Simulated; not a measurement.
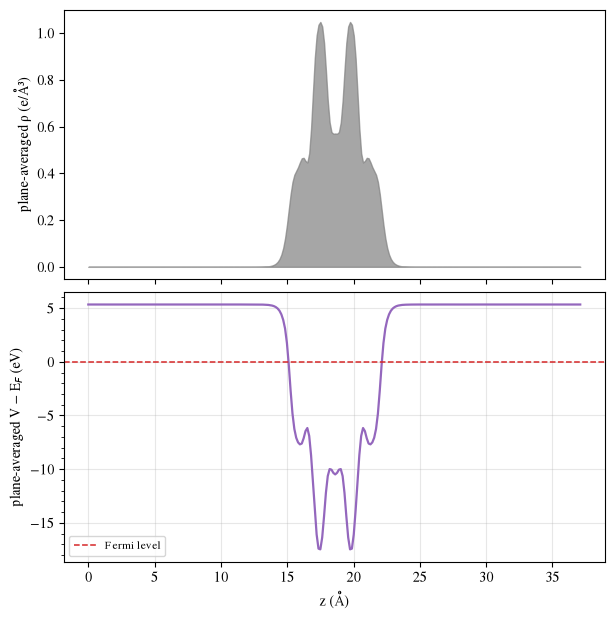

*Ta2CS2 (slab). Plane average of the electrostatic potential (local pseudopotential plus Hartree) felt by an electron and of the valence charge density (pseudo) across the slab.*

Computed with DFT PBE+D3(BJ), scalar-relativistic, plane waves, PAW.

Core electrons are frozen (PAW), and the valence fields are smoothed inside the atomic spheres.

**What is the work function?**

The potential is flat in the vacuum, 5.34 eV above the Fermi level; this is the work function, the same on both faces.

**What are the slab's thickness and the vacuum gap?**

The outermost nuclei are 5.6 Å apart, in 5 atomic planes; the rest of the cell's height, 31.6 Å, is vacuum.

Time and hardware: a run of the PBE+D3(BJ) cell relaxation behind this (5 atoms in its input) took 79 s of wall time on one thread of Arm Neoverse V2, with a peak memory of 0.57 GiB. The host was shared, and the program was a development build.
